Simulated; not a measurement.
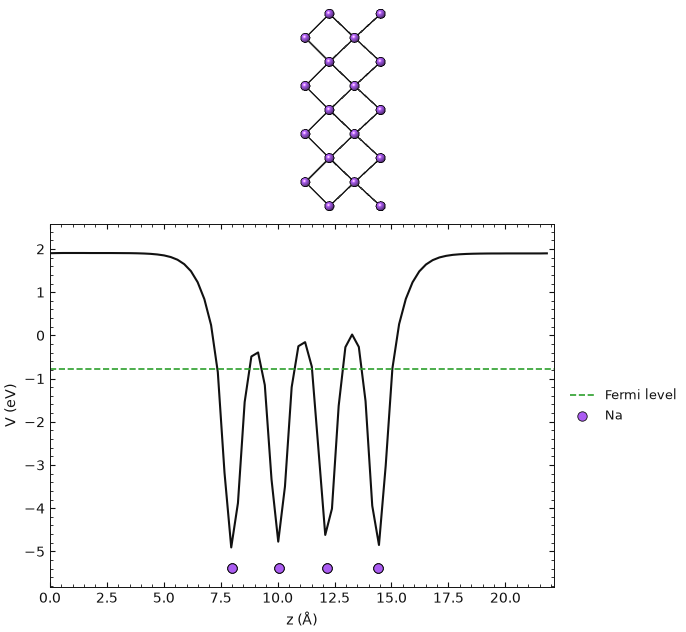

Plane-averaged electrostatic potential energy of an electron across the slab; circles at the bottom mark the heights of the atoms (positions after relaxation). The structure is drawn too.

The input:

```
crystal:
  lattice:
    - [8.1558973628, 0.0, 0.0]
    - [0.0, 8.1558973628, 0.0]
    - [0.0, 0.0, 22.1169230221]
  atoms:
    - { symbol: Na, position: [0.25, 0.75, 0.3617139686] }
    - { symbol: Na, position: [0.25, 0.25, 0.3617139686] }
    - { symbol: Na, position: [0.75, 0.75, 0.3617139686] }
    - { symbol: Na, position: [0.75, 0.25, 0.3617139686] }
    - { symbol: Na, position: [0.5, 0.5, 0.4539046562] }
    - { symbol: Na, position: [0.5, 0.0, 0.4539046562] }
    - { symbol: Na, position: [0.0, 0.5, 0.4539046562] }
    - { symbol: Na, position: [0.0, 0.0, 0.4539046562] }
    - { symbol: Na, position: [0.75, 0.25, 0.5460953438] }
    - { symbol: Na, position: [0.75, 0.75, 0.5460953438] }
    - { symbol: Na, position: [0.25, 0.25, 0.5460953438] }
    - { symbol: Na, position: [0.25, 0.75, 0.5460953438] }
    - { symbol: Na, position: [0.0, 0.0, 0.6382860314] }
    - { symbol: Na, position: [0.0, 0.5, 0.6382860314] }
    - { symbol: Na, position: [0.5, 0.0, 0.6382860314] }
    - { symbol: Na, position: [0.5, 0.5, 0.6382860314] }
basis:
  ecutwfc: 420
kpoints:
  mp_grid: { grid: [3, 3, 1] }
hamiltonian:
  xc: pbe
  dispersion: d3bj
scf:
  occupations: { method: gaussian, width: 0.1 }
output:
  forces: true
  eigenvalues: true
  write_density: true
  write_potential: true
  elf: true
  volumetric_format: npy
relax:
  adjacent_minimum: "off"
  f_tol: 0.03
  max_steps: 70
  constraints: [{ sites: [0, 1, 2, 3, 4, 5, 6, 7] }]
efield:
  axis: 3
  dipole_correction: true
  ramp_width: 0.04
```

Run as:
```bash
dft run input.yaml --threads 4 --pin off --max-ram 10240MiB --backend cpu --events-out ev --progress --plain --runs-dir out
```

**Read off the work function of each face.**

The work function is 2.68 eV on the top face and 2.69 eV on the bottom face. The two vacuum levels nearly agree, so the slab has next to no dipole along its normal.

**How thick are slab and vacuum?**

The outermost atoms are 6.4 Å apart, which leaves 15.7 Å of vacuum in a cell 22.1 Å high.

A run of the PBE+D3(BJ) relaxation behind this (16 atoms in its input) took 45 s of wall time on 4 threads of Arm Neoverse V1, with a peak memory of 1.9 GiB. The host was shared, and the program was a development build.
